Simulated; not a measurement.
## Geometry relaxation, with input and output: ZnSe (part 2 of 3)

The same run, continued: ZnSe (slab, 16 atoms in the cell); DFT PBE+D3(BJ), scalar-relativistic, plane waves, PAW, no spin polarisation; cutoff 420 eV, 2×3×1 k-mesh, Gaussian smearing of 0.05 eV. The structure derives from an entry of the Crystallography Open Database. The input holds or restrains some coordinates. It belongs to a series of runs on one base structure; here: clean slab, lower planes held.

Geometry of the input (Å; fractional positions):
```
7.9973  0.0000  0.0000
0.0000  5.6549  0.0000
0.0000  0.0000  21.9980
Zn 0.2500  0.5000  0.3637
Zn 0.7500  0.5000  0.3637
Se 0.5000  0.2500  0.3637
Se 0.0000  0.2500  0.3637
Zn 0.5000  0.0000  0.4546
Zn 0.0000  0.0000  0.4546
Se 0.7500  0.7500  0.4546
Se 0.2500  0.7500  0.4546
Zn 0.7500  0.5000  0.5454
Zn 0.2500  0.5000  0.5454
Se 0.0000  0.2500  0.5454
Se 0.5000  0.2500  0.5454
Zn 0.0000  0.0000  0.6363
Zn 0.5000  0.0000  0.6363
Se 0.2500  0.7500  0.6363
Se 0.7500  0.7500  0.6363
```

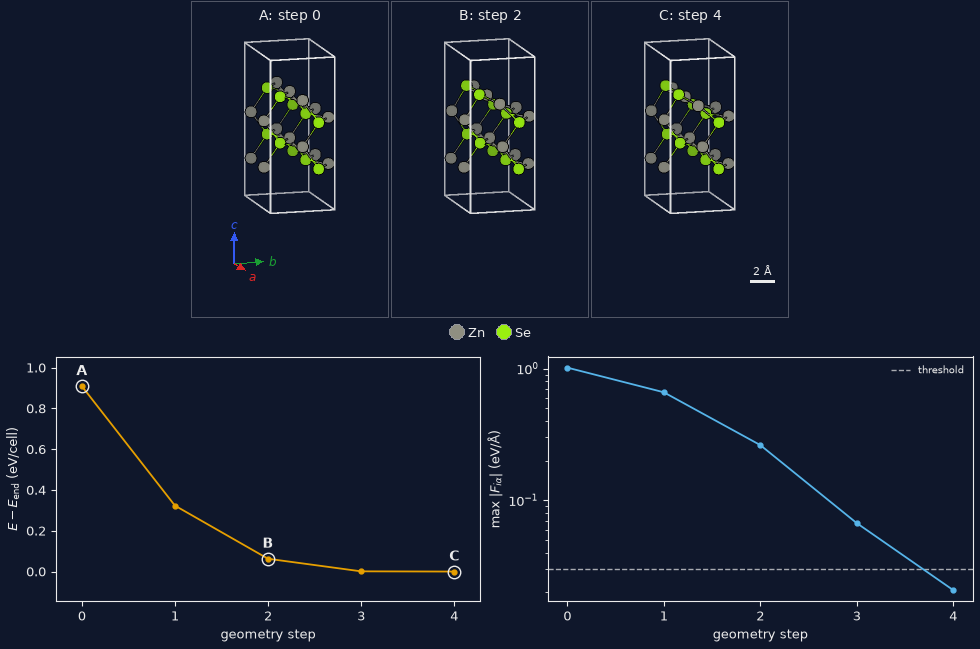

*Frames of the restrained relaxation (ball-and-stick view of the cell of the calculation, with the vacuum cut short (origin shifted), seen slightly off an axis) above the curves, on which the letters mark them (the first geometry is step 0 here and step 1 in the log).*

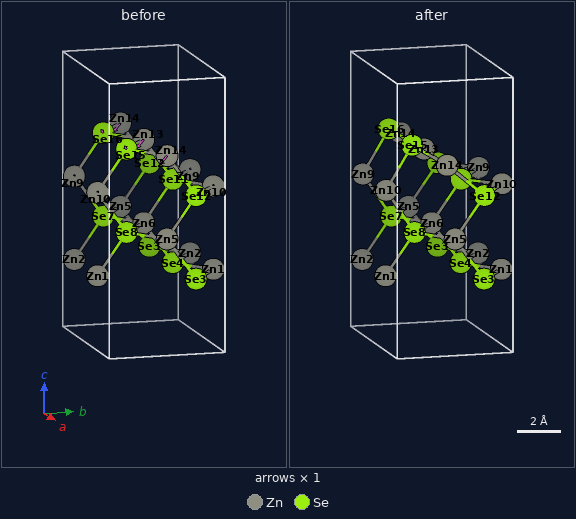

*Before (left) and after (right) the restrained relaxation, at one scale (ball-and-stick view of the cell of the calculation, with the vacuum cut short (origin shifted), seen slightly off an axis). The pink arrows give the displacements, at true length.*

The largest moves, 0.59 Å, are those of Zn13 and Zn14. By element the largest moves are Zn 0.59 Å, Se 0.23 Å. The cell stays as it was. Among the contacts that change: Se7–Zn9 2.449 → 2.516 Å, Se11–Zn13 2.449 → 2.390 Å, Zn5–Se12 2.449 → 2.466 Å, Zn10–Se15 2.449 → 2.443 Å. Among the angles that change: Zn10–Se15–Zn13 109.5° → 91.2°, Zn5–Se12–Zn14 109.5° → 94.9°, Se11–Zn13–Se15 109.5° → 122.6°. The energy falls by 0.909 eV per cell of the calculation in 4 geometry steps. Largest force component left free by the constraints: 1 eV/Å at the start, 0.021 eV/Å at the end. (Atoms are counted from 1 in the order of the input.)

```
WARN: The output density's exchange-correlation potential varies sharply where the density is thin. Do not read a vacuum level from v_tot or v_xc, or from such a field of the output density. On a cell that repeats whose density bears no net charge and no dipole along the vacuum's axis use v_es (v_loc + v_h of the components); under efield.dipole_correction with no amplitude use v_es + v_field, which holds any external_charges[].barrier, or the levels of the report's work_function block, which leave it out; under a non-zero efield.amplitude the vacuum is tilted and has no level; on a cell that repeats and bears such a dipole with no correction it is tilted too, and efield.dipole_correction with no amplitude gives each side of its ramp a level where efield: is served; in a cell that repeats whose density bears a net charge (total_charge, or a fill off its count) it is curved and has none; of a slab under crystal.periodic whose density bears no net charge use v_es, which has a level on each side, short of where the two are joined; of another it falls or rises all the way out and has none; of a slab beside external_charges read slab_vacuum_level instead, which it has where they leave it neutral. The grid or the basis barely resolves most such structure, and the values can differ between equally converged runs; as a rule a tighter scf.convergence.dr2_threshold does not remove it. Where the density itself ripples (under the LDA too) a higher basis.ecutwfc lessens it. The files hold the spikes' plane waves up to the density's cutoff. Files: v_tot_of_output_density and the like, and their columns of v_z.tsv (output.write_potential); v_xc_of_output_density and the like, and their columns of v_comp_z.tsv (output.write_potential_components). Measured: with its Gaussian average of σ = 0.25 Å subtracted twice, the exchange-correlation potential is over 0.1 eV at 324 of the grid points where the equally averaged density (valence and model cores) is under 1e-3 e/Å³, and 0.274 eV at the most among them, at an averaged density of 9.4e-4 e/Å³. The input density's (outcome.potential() and, of a run that writes arrays, v_tot and v_xc) is over 0.1 eV, so measured, at 324 points of its own thin density, 0.279 eV at the most. See output.write_potential in the manual, Limitations
SCF converged after 6 iterations
Free energy (F): -70317.147363 eV
Harris-Foulkes:  -70317.147363 eV  (|F-HF|=4.90e-9)
Internal energy: -70317.147363 eV  (E = F + TS)
E sigma→0 (E₀):  -70317.147363 eV
Fermi energy:    -0.245868 eV
Dipole field:    D = -0.016536 V/Å  (p = -0.090914 e·Å, saw-weighted, corrected)
Work function:   Φ+ = 4.8671 eV   Φ− = 4.5033 eV
Levels:          The Fermi level and band energies are counted from a zero that moves with the ramp; work functions are not
--- Per-component energies (eV) ---
  E_band       = -4750.318098
  E_kinetic    = 1993.722577
  E_local      = -189789.190886  (includes V_loc(G=0)·N_el)
  E_nonlocal   = 147.910651
  E_hartree    = 92759.416525
  E_xc         = -1926.917445
  E_vxc        = -1194.915154  (∫ρ·V_xc dr)
  E_paw        = -29915.441484  (= ΣΔE_a)
  E_vpaw       = -1426.642902  (= ΣTr[D̂ρ^β])
  E_aug_tail   = -0.007508  (compensation charges beyond the density's cutoff)
  E_efield     = 0.000752  (sawtooth field / dipole correction)
  E_vefield    = -0.028557  (∫n·V_field dr)
  E_ewald      = 56417.108089
  E_disp       = -3.748634  (pairwise vdW)
  E_smearing   = -0.000000  (= −TS)
  E_closure    = -0.000000  (closes the sum)
  Σ components = -70317.147363   (vs F -70317.147363, Δ=0.00e0)
--- Forces (eV/Å), atoms counted from 1 ---
  atom   1  Zn     0.00000000    -0.95545001     1.00760415
  atom   2  Zn     0.00000000    -0.95545001     1.00760415
  atom   3  Se     0.00000000     0.43564615    -0.93203688
  atom   4  Se     0.00000000     0.43564615    -0.93203688
  atom   5  Zn    -0.00000000     0.28079496    -0.01233584
  atom   6  Zn    -0.00000000     0.28079496    -0.01233584
  atom   7  Se     0.00000000     0.23744378    -0.05945183
  atom   8  Se    -0.00000000     0.23744378    -0.05945183
  atom   9  Zn     0.00000000    -0.01239775    -0.00405940
  atom  10  Zn     0.00000000    -0.01239775    -0.00405940
  atom  11  Se    -0.00000000     0.02084568    -0.00449887
  atom  12  Se     0.00000000     0.02084568    -0.00449887
  atom  13  Zn     0.00000000    -0.00699491     0.00348134
  atom  14  Zn     0.00000000    -0.00699491     0.00348134
  atom  15  Se    -0.00000000     0.00010808     0.00127518
  atom  16  Se     0.00000000     0.00010808     0.00127518
  max |Σ_I F_I| component: 4.43e-5 eV/Å
--- Band table (eV) ---
  k-point 0: bands = ["-47.8612", "-47.8610", "-47.8542", "-47.8542", "-47.8523", "-47.8523", "-47.8472", "-47.8471", "-47.8393", "-47.8392", "-47.8379", "-47.8379", "-47.8364", "-47.8364", "-47.8331", "-47.8329", "-47.8131", "-47.8128", "-47.8094", "-47.8094", "-47.4943", "-47.4940", "-47.4877", "-47.4877", "-47.4593", "-47.4591", "-47.4414", "-47.4414", "-47.4350", "-47.4349", "-47.3106", "-47.3104", "-47.3090", "-47.3089", "-47.2244", "-47.2244", "-47.2037", "-47.2036", "-47.1820", "-47.1819", "-13.9940", "-13.4528", "-13.3772", "-13.3103", "-13.0208", "-12.8393", "-12.7541", "-12.5558", "-7.5527", "-7.5276", "-7.5229", "-7.4514", "-7.4248", "-7.4232", "-7.4147", "-7.3915", "-7.3749", "-7.3743", "-7.3671", "-7.3367", "-7.3364", "-7.3317", "-7.3254", "-7.2850", "-7.2737", "-7.2611", "-7.2324", "-7.2311", "-7.2181", "-7.2112", "-7.2041", "-7.1888", "-7.1828", "-7.1760", "-7.1756", "-7.1642", "-7.1469", "-7.1127", "-7.0937", "-7.0914", "-7.0821", "-7.0672", "-7.0610", "-7.0149", "-7.0121", "-6.9889", "-6.9710", "-6.9091", "-5.4669", "-5.3638", "-5.2888", "-5.1282", "-4.9426", "-4.8180", "-4.2492", "-3.6088", "-3.5010", "-3.2260", "-3.0098", "-2.8374", "-2.8177", "-2.8089", "-2.7294", "-2.5159", "-2.4879", "-2.0883", "-2.0436", "-1.6179", "-1.4156", "-1.2639", "-1.2204", "-0.9459", "0.4542", "1.4528", "1.7384", "1.7645", "2.3502", "2.8004", "2.8881", "3.0101", "3.1358", "3.1573", "3.5194", "3.5995", "3.6535", "4.0380", "4.2157", "4.3469", "5.0244", "5.0524", "5.1380", "5.1972", "5.2782", "5.5604", "5.6202"]
  k-point 1: bands = ["-47.8612", "-47.8610", "-47.8542", "-47.8542", "-47.8523", "-47.8523", "-47.8472", "-47.8471", "-47.8393", "-47.8392", "-47.8379", "-47.8379", "-47.8364", "-47.8364", "-47.8331", "-47.8329", "-47.8131", "-47.8128", "-47.8094", "-47.8094", "-47.4943", "-47.4940", "-47.4877", "-47.4877", "-47.4593", "-47.4591", "-47.4414", "-47.4414", "-47.4350", "-47.4349", "-47.3106", "-47.3104", "-47.3090", "-47.3089", "-47.2244", "-47.2244", "-47.2037", "-47.2036", "-47.1820", "-47.1819", "-13.8058", "-13.4818", "-13.3641", "-13.3007", "-13.1327", "-12.8341", "-12.8294", "-12.5485", "-7.5424", "-7.4877", "-7.4738", "-7.4357", "-7.4152", "-7.4112", "-7.3985", "-7.3883", "-7.3831", "-7.3824", "-7.3812", "-7.3483", "-7.3430", "-7.3261", "-7.3198", "-7.3005", "-7.2999", "-7.2969", "-7.2350", "-7.2270", "-7.2200", "-7.2053", "-7.2032", "-7.1794", "-7.1623", "-7.1623", "-7.1423", "-7.1333", "-7.1293", "-7.0981", "-7.0951", "-7.0909", "-7.0731", "-7.0568", "-7.0423", "-7.0200", "-6.9945", "-6.9931", "-6.9026", "-6.8973", "-5.8597", "-5.6368", "-5.5422", "-5.2762", "-5.2370", "-5.1967", "-4.2758", "-3.4638", "-3.3484", "-3.3284", "-3.0824", "-2.8349", "-2.5275", "-2.4431", "-2.3748", "-2.2375", "-2.1991", "-1.9104", "-1.9093", "-1.6476", "-1.5452", "-1.4240", "-1.3677", "-1.2392", "1.1101", "1.2026", "1.9484", "2.1812", "2.2149", "2.6556", "3.0338", "3.0651", "3.1287", "3.4124", "3.6413", "4.0226", "4.0739", "4.5182", "4.8199", "4.8911", "4.8975", "5.3306", "5.5671", "5.6638", "5.7266", "5.8868", "5.9413"]
  k-point 2: bands = ["-47.8611", "-47.8611", "-47.8542", "-47.8542", "-47.8523", "-47.8523", "-47.8471", "-47.8471", "-47.8392", "-47.8392", "-47.8379", "-47.8379", "-47.8364", "-47.8364", "-47.8330", "-47.8330", "-47.8130", "-47.8130", "-47.8094", "-47.8094", "-47.4941", "-47.4941", "-47.4877", "-47.4877", "-47.4592", "-47.4592", "-47.4414", "-47.4414", "-47.4349", "-47.4349", "-47.3105", "-47.3105", "-47.3090", "-47.3090", "-47.2244", "-47.2244", "-47.2036", "-47.2036", "-47.1819", "-47.1819", "-13.7606", "-13.7606", "-13.3198", "-13.3198", "-12.9367", "-12.9367", "-12.6553", "-12.6553", "-7.5502", "-7.5502", "-7.4610", "-7.4610", "-7.4243", "-7.4243", "-7.4063", "-7.4063", "-7.3986", "-7.3986", "-7.3491", "-7.3491", "-7.3205", "-7.3205", "-7.3081", "-7.3081", "-7.2897", "-7.2897", "-7.2659", "-7.2659", "-7.2329", "-7.2329", "-7.2029", "-7.2029", "-7.1787", "-7.1787", "-7.1590", "-7.1590", "-7.1498", "-7.1498", "-7.1087", "-7.1087", "-7.0736", "-7.0736", "-7.0611", "-7.0611", "-6.9628", "-6.9628", "-6.8412", "-6.8412", "-5.4848", "-5.4848", "-4.9634", "-4.9634", "-4.3474", "-4.3474", "-3.8305", "-3.8305", "-3.4661", "-3.4661", "-3.2188", "-3.2188", "-3.1001", "-3.1001", "-2.7982", "-2.7982", "-2.2861", "-2.2861", "-2.1659", "-2.1659", "-1.7739", "-1.7739", "-1.3353", "-1.3353", "1.2604", "1.2604", "2.4837", "2.4837", "2.6478", "2.6478", "3.4552", "3.4552", "3.5928", "3.5928", "3.7259", "3.7259", "4.2558", "4.2558", "4.4897", "4.4897", "4.7198", "4.7198", "5.0665", "5.0665", "5.5437", "5.5437", "5.7501"]
  k-point 3: bands = ["-47.8611", "-47.8611", "-47.8542", "-47.8542", "-47.8523", "-47.8523", "-47.8471", "-47.8471", "-47.8392", "-47.8392", "-47.8379", "-47.8379", "-47.8364", "-47.8364", "-47.8330", "-47.8330", "-47.8130", "-47.8130", "-47.8094", "-47.8094", "-47.4941", "-47.4941", "-47.4877", "-47.4877", "-47.4592", "-47.4592", "-47.4414", "-47.4414", "-47.4349", "-47.4349", "-47.3105", "-47.3105", "-47.3090", "-47.3090", "-47.2244", "-47.2244", "-47.2036", "-47.2036", "-47.1819", "-47.1819", "-13.6182", "-13.6182", "-13.3702", "-13.3702", "-12.9901", "-12.9901", "-12.6937", "-12.6937", "-7.5087", "-7.5087", "-7.4386", "-7.4386", "-7.4146", "-7.4146", "-7.3924", "-7.3924", "-7.3753", "-7.3753", "-7.3489", "-7.3489", "-7.3328", "-7.3328", "-7.3225", "-7.3225", "-7.2978", "-7.2978", "-7.2629", "-7.2629", "-7.2256", "-7.2256", "-7.1990", "-7.1990", "-7.1852", "-7.1852", "-7.1634", "-7.1634", "-7.1438", "-7.1438", "-7.0968", "-7.0968", "-7.0711", "-7.0711", "-7.0498", "-7.0498", "-6.9769", "-6.9769", "-6.9501", "-6.9501", "-5.4561", "-5.4561", "-5.1669", "-5.1669", "-4.6165", "-4.6165", "-4.2676", "-4.2676", "-3.4629", "-3.4629", "-3.2505", "-3.2505", "-2.7845", "-2.7845", "-2.4612", "-2.4612", "-2.2834", "-2.2834", "-1.9969", "-1.9969", "-1.6473", "-1.6473", "-1.2781", "-1.2781", "1.2937", "1.2937", "2.6518", "2.6518", "2.8480", "2.8480", "3.3298", "3.3298", "3.8119", "3.8119", "4.4762", "4.4762", "4.7640", "4.7640", "5.0047", "5.0047", "5.1169", "5.1169", "5.3847", "5.3847", "5.6118", "5.6118", "5.7047"]
--- Relaxed structure (5 steps of the walk, 5 accepted, 0 SCFs on fresh bases) ---
  F+E_penalty+E_count = -70317.14736314 eV   max|allowed force component| = 2.085e-2 eV/Å
  atoms:
    - { symbol: Zn, position: [0.25000000000000006, 0.49999999999999994, 0.3636700422] }
    - { symbol: Zn, position: [0.7500000000000001, 0.49999999999999994, 0.3636700422] }
    - { symbol: Se, position: [0.5000000000000001, 0.24999999999999997, 0.3636700422] }
    - { symbol: Se, position: [0.0, 0.24999999999999997, 0.3636700422] }
    - { symbol: Zn, position: [0.5000000000000001, 0.0, 0.4545566807] }
    - { symbol: Zn, position: [0.0, 0.0, 0.4545566807] }
    - { symbol: Se, position: [0.7500000000000001, 0.75, 0.4545566807] }
    - { symbol: Se, position: [0.25000000000000006, 0.75, 0.4545566807] }
    - { symbol: Zn, position: [0.7500000000000001, 0.5049888897478922, 0.5500002236611502] }
    - { symbol: Zn, position: [0.25000000000000006, 0.5049888897478922, 0.5500002236611502] }
    - { symbol: Se, position: [-9.63292068563547e-35, 0.2536586323448218, 0.5457332833780054] }
    - { symbol: Se, position: [0.5000000000000001, 0.2536586323448218, 0.5457332833780054] }
    - { symbol: Zn, position: [0.0, -0.06795065802750597, 0.6162300009330687] }
    - { symbol: Zn, position: [0.5000000000000001, -0.06795065802750597, 0.6162300009330687] }
    - { symbol: Se, position: [0.25000000000000006, 0.7281469240579075, 0.6451148783996868] }
    - { symbol: Se, position: [0.7500000000000001, 0.7281469240579075, 0.6451148783996868] }
```

Cost: a run of the PBE+D3(BJ) relaxation behind this (16 atoms in its input) took 47 s on 4 threads of Intel Xeon 6975P-C (Granite Rapids), with a peak memory of 2.2 GiB. Command: `dft run input.yaml --threads 4 --pin off --max-ram 10240MiB --backend cpu --events-out ev --progress --plain --runs-dir out`. The host was shared, and the program was a development build.
